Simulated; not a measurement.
# Single-point calculation of W (part 2 of 2)

Continued. System: W (slab, 18 atoms in the cell). Method: DFT PBE, scalar-relativistic, plane waves, PAW, no spin polarisation; cutoff 420 eV, 7×5×1 k-mesh, Gaussian smearing of 0.1 eV. The structure derives from an entry of the Crystallography Open Database. It belongs to a series of runs on one base structure; here: the film alone at its places in the stack.

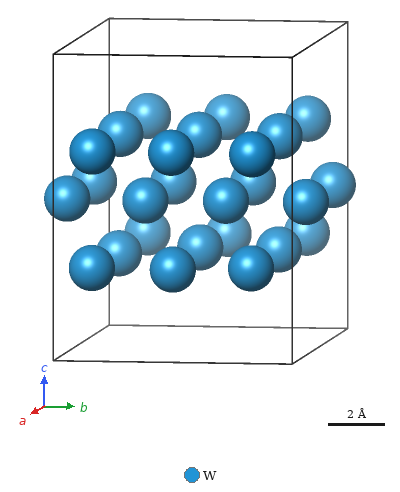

The structure as given in the input (spheres-only view of the cell of the calculation, with the vacuum cut short, seen slightly off an axis).

### Output, continued
```
  k-point 1: bands = ["-72.7522", "-72.7258", "-72.7068", "-72.6689", "-72.6658", "-72.6607", "-72.6543", "-72.6201", "-72.5508", "-72.5414", "-72.5369", "-72.5242", "-72.5148", "-72.4906", "-72.4790", "-72.4739", "-72.4630", "-72.4515", "-37.5947", "-37.5064", "-37.5028", "-37.4737", "-37.4223", "-37.3595", "-37.3281", "-37.3077", "-37.2842", "-37.2549", "-37.2389", "-37.2147", "-37.1888", "-37.1647", "-37.1063", "-37.0316", "-37.0186", "-37.0107", "-36.9851", "-36.9671", "-36.9459", "-36.8971", "-36.8851", "-36.8543", "-36.8336", "-36.8116", "-36.8000", "-36.7752", "-36.7719", "-36.7411", "-36.7284", "-36.7185", "-36.7114", "-36.6446", "-36.6055", "-36.5824", "-36.5520", "-36.5368", "-36.5342", "-36.4998", "-36.4851", "-36.4761", "-36.4670", "-36.4539", "-36.4431", "-36.4126", "-36.3798", "-36.3385", "-36.2886", "-36.2573", "-36.2316", "-36.2146", "-36.2059", "-36.2003", "-7.0129", "-5.3961", "-4.8376", "-4.3937", "-4.2328", "-3.9730", "-3.7958", "-3.7825", "-3.7672", "-3.6744", "-3.3389", "-3.2667", "-3.0720", "-2.9670", "-2.9249", "-2.8474", "-2.7796", "-2.3300", "-2.2206", "-1.9812", "-1.8375", "-1.7641", "-1.6878", "-1.6475", "-1.5767", "-1.5162", "-1.4480", "-1.3977", "-1.3238", "-1.1573", "-1.1051", "-0.9996", "-0.8338", "-0.7879", "-0.7551", "-0.6930", "-0.3911", "-0.2008", "-0.1520", "-0.1236", "-0.0314", "0.1196", "0.4441", "0.5920", "0.7041", "0.7301", "0.7612", "0.8386", "0.9221", "1.0113", "1.0725", "1.3390", "1.5787", "1.7433", "1.9463", "2.0264", "2.1182", "2.1663", "2.2592", "2.3375", "2.3755", "2.6374", "2.8281", "3.0046", "3.0777", "3.1361", "3.2285", "3.2593", "3.2883", "3.3217", "3.3591", "3.4052", "3.4356", "3.5346", "3.5865", "3.6349", "3.7374", "3.7870", "3.8366", "3.8591"]
  k-point 2: bands = ["-72.7461", "-72.7364", "-72.7023", "-72.6678", "-72.6656", "-72.6631", "-72.6532", "-72.6200", "-72.5513", "-72.5406", "-72.5361", "-72.5268", "-72.5135", "-72.4910", "-72.4757", "-72.4735", "-72.4690", "-72.4490", "-37.5710", "-37.5384", "-37.5202", "-37.5149", "-37.3979", "-37.3636", "-37.3368", "-37.3196", "-37.2930", "-37.2307", "-37.1905", "-37.1790", "-37.1711", "-37.1596", "-37.1332", "-37.0798", "-37.0487", "-37.0322", "-36.9769", "-36.9666", "-36.9389", "-36.9199", "-36.8862", "-36.8582", "-36.8006", "-36.7958", "-36.7777", "-36.7622", "-36.7391", "-36.7208", "-36.7076", "-36.6750", "-36.6590", "-36.6458", "-36.6279", "-36.6189", "-36.5795", "-36.5696", "-36.5412", "-36.5059", "-36.4816", "-36.4749", "-36.4635", "-36.4509", "-36.4313", "-36.4164", "-36.3932", "-36.3707", "-36.2922", "-36.2597", "-36.2336", "-36.2126", "-36.2062", "-36.2055", "-6.6327", "-6.0601", "-4.5066", "-4.2371", "-4.0895", "-4.0160", "-3.8497", "-3.8267", "-3.6467", "-3.4536", "-3.4472", "-3.4323", "-3.3397", "-3.2082", "-3.1759", "-2.8197", "-2.4524", "-2.1989", "-2.0237", "-1.9768", "-1.8827", "-1.7262", "-1.6789", "-1.6058", "-1.5898", "-1.5392", "-1.4756", "-1.4557", "-1.4178", "-0.9579", "-0.9125", "-0.8165", "-0.7866", "-0.6745", "-0.6288", "-0.5517", "-0.5179", "-0.4440", "-0.3452", "-0.2811", "-0.1075", "0.0041", "0.2696", "0.2979", "0.4974", "0.6037", "0.6277", "1.0054", "1.0874", "1.1505", "1.1718", "1.2311", "1.5936", "1.6359", "1.7532", "1.7945", "1.8759", "1.9530", "2.0794", "2.1123", "2.1845", "2.5409", "2.9912", "3.0100", "3.0914", "3.1194", "3.1676", "3.2343", "3.2579", "3.3299", "3.4110", "3.4478", "3.4648", "3.5123", "3.5633", "3.6170", "3.6745", "3.7183", "3.7656", "3.7974"]
  k-point 17: bands = ["-72.7261", "-72.7049", "-72.6949", "-72.6924", "-72.6851", "-72.6675", "-72.6574", "-72.6144", "-72.5542", "-72.5272", "-72.5194", "-72.5115", "-72.5024", "-72.4983", "-72.4879", "-72.4866", "-72.4785", "-72.4733", "-37.3667", "-37.3607", "-37.3476", "-37.3355", "-37.3217", "-37.2777", "-37.2663", "-37.2489", "-37.2145", "-37.2053", "-37.1833", "-37.1549", "-37.1060", "-37.0432", "-37.0265", "-36.9607", "-36.9426", "-36.9240", "-36.9083", "-36.8951", "-36.8775", "-36.8633", "-36.8530", "-36.8377", "-36.8345", "-36.8209", "-36.8070", "-36.7889", "-36.7813", "-36.7754", "-36.7579", "-36.7482", "-36.7074", "-36.6705", "-36.6616", "-36.6549", "-36.6247", "-36.6127", "-36.6019", "-36.5882", "-36.5653", "-36.5512", "-36.5420", "-36.5340", "-36.5028", "-36.4884", "-36.4721", "-36.4523", "-36.4417", "-36.4358", "-36.4106", "-36.3906", "-36.3771", "-36.3380", "-5.8666", "-4.6856", "-4.5316", "-3.8693", "-3.8167", "-3.6494", "-3.3706", "-3.2023", "-2.9301", "-2.8899", "-2.7695", "-2.6793", "-2.6583", "-2.5805", "-2.5107", "-2.3849", "-2.3461", "-2.0084", "-1.8746", "-1.5621", "-1.5087", "-1.4806", "-1.4463", "-1.4004", "-1.3718", "-1.3064", "-1.2453", "-1.2043", "-0.9931", "-0.9285", "-0.8562", "-0.7232", "-0.5818", "-0.5350", "-0.4436", "-0.3917", "-0.3039", "-0.2237", "-0.0592", "0.0284", "0.0894", "0.1216", "0.1534", "0.2044", "0.2418", "0.3157", "0.3470", "0.4220", "0.4610", "0.5805", "0.6804", "0.8779", "0.9791", "1.0036", "1.1144", "1.2108", "1.3527", "1.3947", "1.4616", "1.6251", "1.7426", "1.9622", "2.1063", "2.1724", "2.2895", "2.3989", "2.4684", "2.5336", "2.5586", "2.6267", "2.7577", "2.9094", "2.9577", "2.9991", "3.1242", "3.1687", "3.2292", "3.4253", "3.5633", "3.6093"]
```

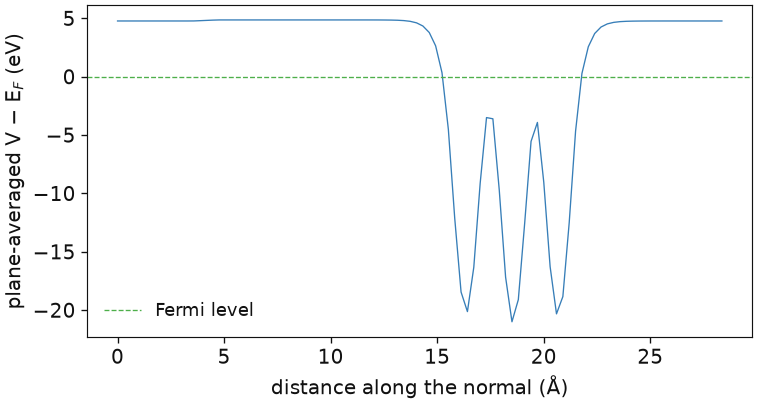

Plane average of the electrostatic potential energy of an electron across the cell, from the Fermi level. The vacuum level lies 4.77 eV above the Fermi level on the upper side and 4.86 eV on the lower.

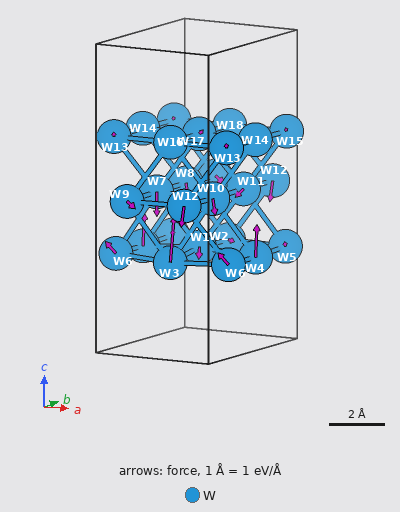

Forces on the atoms as pink arrows (ball-and-stick view of the cell of the calculation, with the vacuum cut short, seen slightly off an axis; atoms are numbered from 1 in the order of the input); the smallest are left out. The largest act on W3 (1.74 eV/Å); W4 (1.33 eV/Å); W7 (0.95 eV/Å); W12 (0.83 eV/Å), among others. The geometry is not a stationary point of this energy.

The run was set up as follows.

### Input file
```yaml
crystal:
  lattice:
    - [5.469762429, 0.0, 0.0]
    - [-2.7348812145, 8.2046436436, 0.0]
    - [0.0, 0.0, 28.6582104963]
  atoms:
    - { symbol: W, position: [0.5236428539, 0.5038892758, 0.5745405658] }
    - { symbol: W, position: [0.5226760593, 0.832661779, 0.5732184518] }
    - { symbol: W, position: [0.530635014, 0.165209677, 0.5656889028] }
    - { symbol: W, position: [0.0207464184, 0.505094552, 0.5687154962] }
    - { symbol: W, position: [0.0267766281, 0.8342387729, 0.5719972901] }
    - { symbol: W, position: [0.0424633766, 0.1710485004, 0.5702987276] }
    - { symbol: W, position: [0.2766048456, 0.3338008222, 0.6481205478] }
    - { symbol: W, position: [0.2752941532, 0.6673288642, 0.6485702064] }
    - { symbol: W, position: [0.2758158309, 0.0010938896, 0.646623879] }
    - { symbol: W, position: [0.7758895616, 0.3332641007, 0.6466537976] }
    - { symbol: W, position: [0.7818350396, 0.6718948808, 0.6481255629] }
    - { symbol: W, position: [0.77815136, 0.0060832237, 0.6478199703] }
    - { symbol: W, position: [1.027059152, 0.1695304382, 0.7215016468] }
    - { symbol: W, position: [1.0235772175, 0.498735583, 0.7211944869] }
    - { symbol: W, position: [1.032331978, 0.8402335917, 0.7210798909] }
    - { symbol: W, position: [0.5290433938, 0.1702502686, 0.721421115] }
    - { symbol: W, position: [0.5245728588, 0.4987154881, 0.7214260144] }
    - { symbol: W, position: [0.5293270485, 0.8376115699, 0.7213466225] }
basis:
  ecutwfc: 420
kpoints:
  mp_grid: { grid: [7, 5, 1] }
hamiltonian:
  xc: pbe
scf:
  occupations: { method: gaussian, width: 0.1 }
output:
  forces: true
  stress: true
  eigenvalues: true
efield:
  axis: 3
  dipole_correction: true
  ramp_width: 0.04
```

Command:
```bash
dft run input.yaml --threads 8 --pin off --max-ram 20480MiB --backend cpu --events-out ev --progress --plain --runs-dir out
```

### Key numbers

- outcome: converged
- electrons treated: 252
- free energy: −186906.7762 eV
- work function, top face: 4.77 eV
- work function, bottom face: 4.86 eV
- Fermi energy: 1.330 eV
- gap on the k-point mesh: none (metallic)
- work function (upper face): 4.77 eV
- largest force (length of the vector): 1.740 eV/Å
- hardware: 8 threads of Intel Xeon (Granite Rapids), 32 GiB of memory available, shared host
- wall time: 30 s (CPU time 3.8 min)
- peak memory: 7.1 GiB

### Remarks

Spin–orbit coupling is left out, which matters for W.
